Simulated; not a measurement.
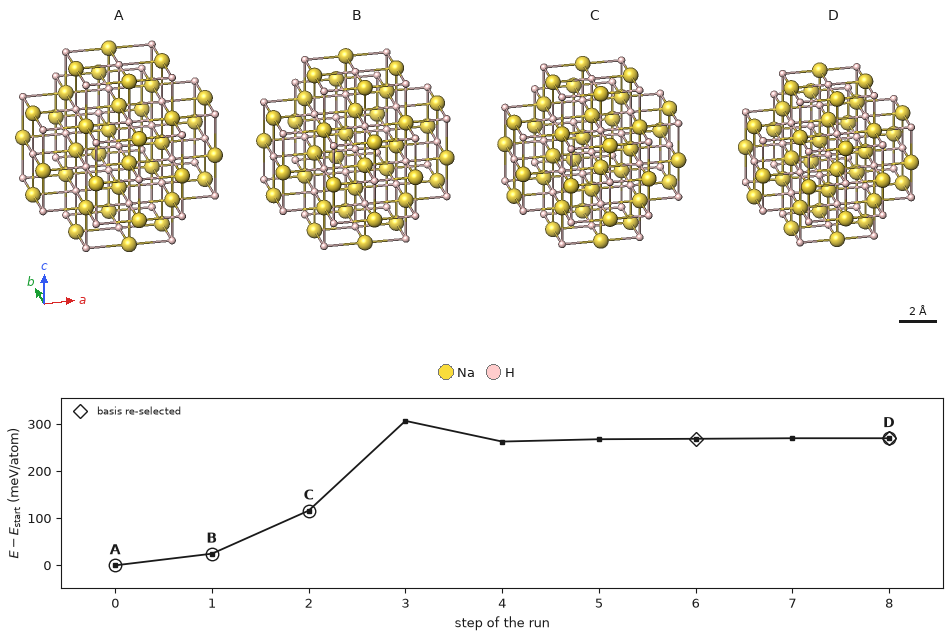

Frames of a relaxation of a crystal of NaH (set up in Fm-3m), marked on the history of the run. Style: ball-and-stick. Shown: the conventional cell (4 times the calculation's cell), from a free direction. Lengths and directions refer to the drawn axes.

Case: relaxed at 25 GPa.

The calculation used DFT PBEsol, scalar-relativistic, plane waves, PAW.

The input:
```yaml
crystal:
  lattice:
    - [0.0, 2.3956887629, 2.3956887629]
    - [2.3956887629, 0.0, 2.3956887629]
    - [2.3956887629, 2.3956887629, 0.0]
  atoms:
    - { symbol: Na, position: [0.0, 0.0, 0.0] }
    - { symbol: H, position: [0.5, 0.5, 0.5] }
basis:
  ecutwfc: 420
kpoints:
  mp_grid: { grid: [8, 8, 8] }
hamiltonian:
  xc: pbesol
scf:
  occupations: { method: fixed }
output:
  forces: true
  stress: true
  eigenvalues: true
relax:
  adjacent_minimum: "off"
  f_tol: 0.001
  max_steps: 60
  cell: { stress_tol: 0.02, p_target: 25.0 }
```

Run as
```bash
dft run input.yaml --threads 1 --pin off --max-ram 1228MiB --backend cpu --events-out ev --progress --plain --runs-dir out
```

> Describe the path.

The energy rises by 270 meV per atom in 6 accepted moves (8 points after the start). With the target pressure of 25 GPa, the enthalpy E + pV changes by −505 meV per atom. All forces vanish by symmetry, so only the cell relaxes. The pressure goes from 0.01 to 25.00 GPa. At 2 points the geometry stayed and the basis and grid were re-selected for the new cell (energy shift of 0.9 meV per atom at most each time). No atom moves by more than 0.005 Å relative to the cell. Cell: a = b = c 4.791 → 4.127 Å (−13.9 %). Volume −36.1 %. Among the contacts that change: Na1–Na1 3.388 → 2.918 Å, Na1–H2 2.396 → 2.063 Å. The space group stays Fm-3m (No. 225). Energy changes below include the shifts from bases selected anew. From step 0 to 1: volume −13.9 %, energy +24.7 meV per atom. From step 1 to 2: volume −14.6 %, energy +91.5 meV per atom. From step 2 to 8: volume −13.1 %, energy +154 meV per atom.

The PBEsol cell relaxation behind this (2 atoms in its input) took 9.1 s on one thread of Arm Neoverse N1, with a peak memory of 0.32 GiB. The host was shared, and the program was a development build.
